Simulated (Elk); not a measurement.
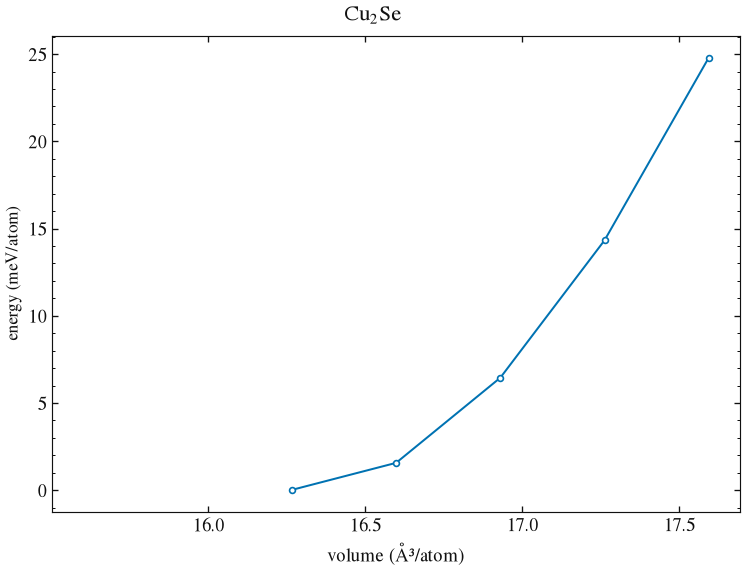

The picture above shows the energy against volume for Cu₂Se, space group F-43m (No. 216).

Cell as given: a = 4.130 Å, b = 4.130 Å, c = 4.130 Å, α = 60.00°, β = 60.00°, γ = 60.00°; 3 atoms.

Method: all-electron LAPW DFT, no spin polarisation; energies at scaled volumes of the given cell, shape and fractions fixed, counted from the fit's minimum, third-order Birch-Murnaghan fit (Elk 11.2.3 (patched build)). Level: PBE.

- k mesh: 8×8×8
- occupations: Fermi–Dirac
- smearing width: 0.05 eV
- potentials: APW+lo converged
- program settings: rgkmax 10

The points at volume 15.60 Å³/atom and 15.93 Å³/atom are left out of the plot. What values does the calculation give there?

```
volume (Å³/atom)  energy (meV/atom)
           15.60               8.64
           15.93               2.20
```

Run time: the PBE equation of state behind this (3 atoms in its input) took 16 min on 4 threads of Arm Neoverse V2. The command was `OMP_NUM_THREADS=4 elk`. The host was shared, so the time is rough.
